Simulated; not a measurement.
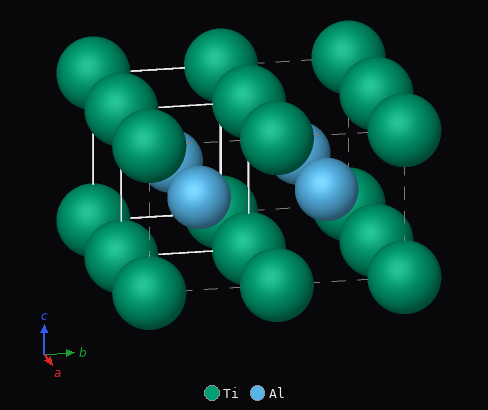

We look at a spheres-only model of the crystal from a general direction. The simulation cell (solid box) is repeated to 2×2×1 cells.

The calculation's input:
```yaml
crystal:
  lattice:
    - [2.92473888, 0.0, 0.0]
    - [0.0, 2.92473888, 0.0]
    - [0.0, 0.0, 3.43338912]
  atoms:
    - { symbol: Ti, position: [0.0, 0.0, 0.0] }
    - { symbol: Al, position: [0.5, 0.5, 0.5] }
basis:
  ecutwfc: 420
kpoints:
  mp_grid: { grid: [16, 16, 16] }
hamiltonian:
  xc: pbesol
scf:
  occupations: { method: gaussian, width: 0.15 }
output:
  forces: true
  stress: true
  eigenvalues: true
```
Run as:
```sh
dft run input.yaml --threads 1 --pin off --max-ram 2560MiB --backend cpu --events-out ev --progress --plain --runs-dir out
```

Electronic-structure method: unnamed code, DFT PBEsol, scalar-relativistic, plane waves, PAW. Parameters: a kinetic-energy cutoff of 420 eV, a 16×16×16 grid in reciprocal space, Gaussian smearing of 0.15 eV, no spin polarisation.

### What is the band gap, if any?

A metal: bands cross the Fermi level.

### How far is the cell from zero pressure?

The computed pressure is 9.5 GPa (compressed: it would expand). The stress isn't hydrostatic: its largest component is 16.2 GPa in size.

Starting structure: a structure listed in the Materials Project. The cell was then strained or its atoms displaced on purpose. An electronic-structure calculation with the program was run on it.

At this level of theory the run's own cell isn't at rest (compressed, at 9 GPa), so its distances can differ from those at equilibrium, the more so the softer the solid.

The PBEsol single point behind this (2 atoms in its input) took 2.5 s (wall time) on one thread of AMD EPYC 9R45 (Zen 5), with a peak memory of 0.44 GiB. The host was shared, and the program was a development build.
